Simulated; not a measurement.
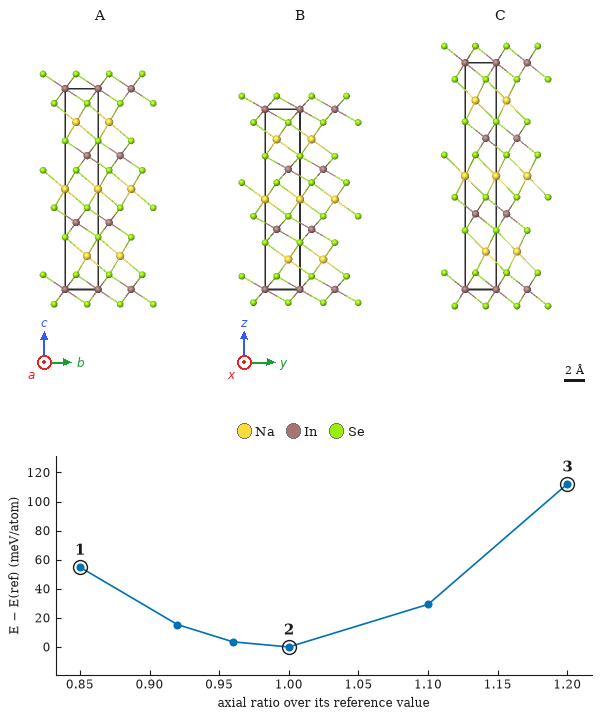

Solid NaInSe2 (R-3m): the ratio of the cell's length along z to its lengths across, counted as 1 for the reference, is changed at fixed volume (a c/a path), with the atoms kept at their fractional coordinates. x, y and z are the Cartesian axes of the input. The frames are shuffled; the numbered points of the plot belong to them. Style: ball-and-stick. Shown: the conventional cell (3 times the calculation's cell), repeated 2 × 2 × 1 with one cell outlined, along the a axis. Lengths and directions refer to the drawn axes.

These are results of DFT PBE, scalar-relativistic, plane waves, PAW, not measurements. Set-up: plane-wave cutoff 420 eV; k-point mesh 9 × 9 × 9; occupations gaussian; smearing width 0.05 eV; no spin polarisation. Energies (free energies at the smearing named) are counted from the cell as listed in its source, which wasn't relaxed.

Which frame belongs to which numbered point?

Answer. Point 1 is frame B (the relative ratio 0.85, 54.9 meV/atom); 2 is frame A (the relative ratio 1.00, 0.0 meV/atom); 3 is frame C (the relative ratio 1.20, 112.1 meV/atom). The lowest computed point lies at the relative ratio 1.00 (0.0 meV/atom). The unrelaxed reference is under a pressure of 2.6 GPa. The distortion keeps the space group R-3m. At the relative ratio 1.20 the cell of the drawing goes a 3.972 → 3.738 Å, b 3.972 → 3.738 Å, c 20.890 → 23.590 Å.

Time and hardware: 5 of the runs behind this (PBE single point; inputs of 4 atoms) needed 13 to 15 s of wall time each (median 14 s), on one thread (processor not recorded). The program was a development build.
